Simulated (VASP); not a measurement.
## ZnS: 7 runs along one coordinate

System: ZnS (2 atoms in the cell).
Method: Kohn-Sham DFT of a periodic cell, PBE, VASP PAW PBE potentials, recommended, no spin polarisation (VASP 6.6.1).

The 7 runs differ only in the geometry, by an even scaling of the cell at fixed fractional positions. The structure derives from an entry of the Crystallography Open Database.

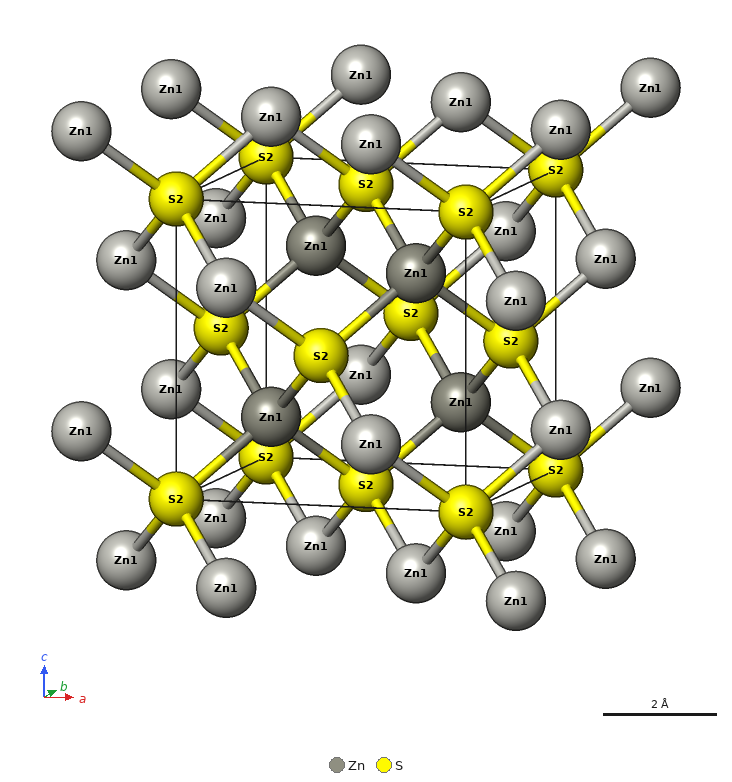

Figure 1. The structure of run 4 (ball-and-stick view of the cell 4 times as large as that of the calculation, set on its symmetry axes, seen at an oblique angle; neighbours outside the cell are drawn fainter; atoms are numbered from 1 in the order of the input).

**INCAR of run 4**
```
SYSTEM = ZnS
PREC = Accurate ; ENCUT = 520
EDIFF = 1E-7 ; ISMEAR = -1
SIGMA = 0.05 ; LREAL = .False.
LASPH = .True. ; NELM = 60
ALGO = Normal ; ISIF = 2
LWAVE = .False. ; LCHARG = .False.
GGA = PE ; NBANDS = 16
```

**KPOINTS of run 4**
```
Automatic mesh
0
Gamma
  9 9 9
  0 0 0
```

**POSCAR of run 4**
```
ZnS
1.0
    0.0000000000      2.7020000000      2.7020000000
    2.7020000000      0.0000000000      2.7020000000
    2.7020000000      2.7020000000      0.0000000000
Zn S
1 1
Direct
    0.7500000000      0.7500000000      0.7500000000
    0.0000000000      0.0000000000      0.0000000000
```

Command:
```bash
cat potpaw_PBE.64/Zn/POTCAR potpaw_PBE.64/S/POTCAR > POTCAR
mpirun -np 1 vasp_std > vasp.out
```

Run 6 has the same physical settings and fractional positions; its lattice vectors (Å) are:
```
   0.000000    2.737557    2.737557
   2.737557    0.000000    2.737557
   2.737557    2.737557    0.000000
```

**Results, with one run withheld**

| run | volume per atom (Å³) | free energy per atom, from the lowest run given (meV) | pressure (GPa) | gap on the mesh (eV) |
| --- | --- | --- | --- | --- |
| 1 | 18.543 | 34.84 | 7.21 | 2.39 |
| 2 | 18.938 | 19.53 | 5.18 | 2.30 |
| 3 | 19.332 | 8.94 | 3.39 | 2.20 |
| 4 | 19.727 | 2.58 | 1.76 | 2.11 |
| 5 | 20.121 | 0.00 | 0.30 | 2.03 |
| 6 | 20.516 | ? | ? | ? |
| 7 | 20.910 | 4.79 | −2.21 | 1.86 |

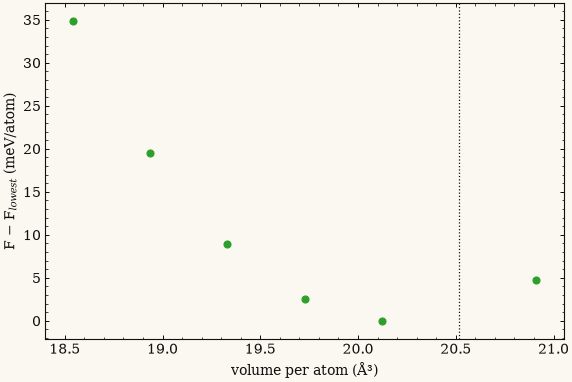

Figure 2. Free energy per atom of the runs given; the dotted line marks run 6.

Estimate the energy of run 6 from the others.

A cubic polynomial in V^(−2/3) (the Birch–Murnaghan form), fitted to the 6 runs given, misses them by at most 0.01 meV per atom. With x = V^(−2/3) − 0.13770 Å⁻², it reads F = 4.6203 + 3209.5 x + 5.49e+05 x² + 7.477e+05 x³ (meV per atom). At run 6 it gives 0.86 meV per atom, and the run itself gives 0.86. The slope of the fit gives a pressure −dF/dV of −0.99 GPa there, and the run prints −1.02 GPa. The fit has its minimum at 20.214 Å³ per atom, where V d²F/dV² gives 69.4 GPa: the bulk modulus at this level, since symmetry fixes the shape and the positions. The gap on the mesh goes, without turning, from 2.39 eV in run 1 to 1.86 eV in run 7; run 6 has 1.94 eV. These are gaps of this functional on this mesh, which can miss the band edges; they aren't the measured gap.

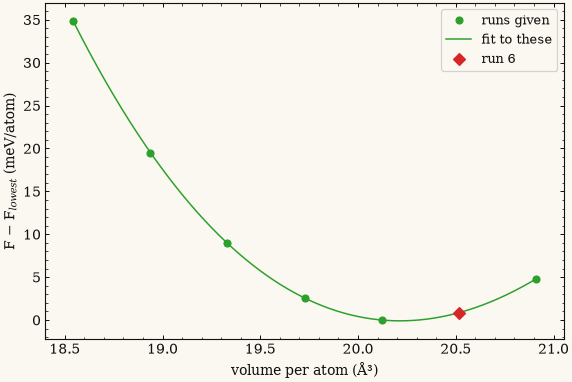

Figure 3. The fit and the withheld run.

**OSZICAR and lines of OUTCAR (run 6)**
```
N       E                     dE             d eps       ncg     rms          rms(c)
DAV:   1     0.824172240890E+02    0.82417E+02   -0.85120E+03  1120   0.131E+03
DAV:   2    -0.185875809970E+01   -0.84276E+02   -0.78720E+02  1296   0.258E+02
DAV:   3    -0.722499292583E+01   -0.53662E+01   -0.53452E+01  1416   0.608E+01
DAV:   4    -0.727767731313E+01   -0.52684E-01   -0.52674E-01  1360   0.636E+00
DAV:   5    -0.727822621894E+01   -0.54891E-03   -0.54890E-03  1424   0.611E-01    0.639E+00
DAV:   6    -0.686970830163E+01    0.40852E+00   -0.73613E-01  1672   0.294E+01    0.503E+00
DAV:   7    -0.685094836218E+01    0.18760E-01   -0.23986E-01  1384   0.432E+00    0.260E+00
DAV:   8    -0.685022900504E+01    0.71936E-03   -0.48373E-03  1400   0.735E-01    0.675E-01
DAV:   9    -0.685051910209E+01   -0.29010E-03   -0.11469E-03  1416   0.273E-01    0.104E-01
DAV:  10    -0.685069394163E+01   -0.17484E-03   -0.21125E-04  1384   0.151E-01    0.625E-02
DAV:  11    -0.685068790910E+01    0.60325E-05   -0.37676E-05  1280   0.101E-01    0.555E-03
DAV:  12    -0.685068886949E+01   -0.96039E-06   -0.40424E-06  1560   0.210E-02    0.424E-03
DAV:  13    -0.685068889107E+01   -0.21576E-07   -0.75787E-07  1432   0.914E-03
   1 F= -.68506889E+01 E0= -.68506889E+01  d E =-.660439E-10
[... from OUTCAR:]
  free energy    TOTEN  =        -6.85068889 eV
  energy without entropy =       -6.85068889  energy(sigma->0) =       -6.85068889
 E-fermi :   2.7238     XC(G=0):  -9.4466     alpha+bet : -7.7471
  free  energy   TOTEN  =        -6.8506888911 eV
  energy  without entropy=       -6.8506888910  energy(sigma->0) =       -6.85068889
```

Wall times with 2 atoms in the input: PBE single point, 14 s; PBE equation of state (6 runs), 14 to 25 s each. They ran on one MPI rank of Intel Xeon Platinum 8488C (Sapphire Rapids). This isn't a like-for-like benchmark. The hosts were shared with other jobs, which can slow a run.
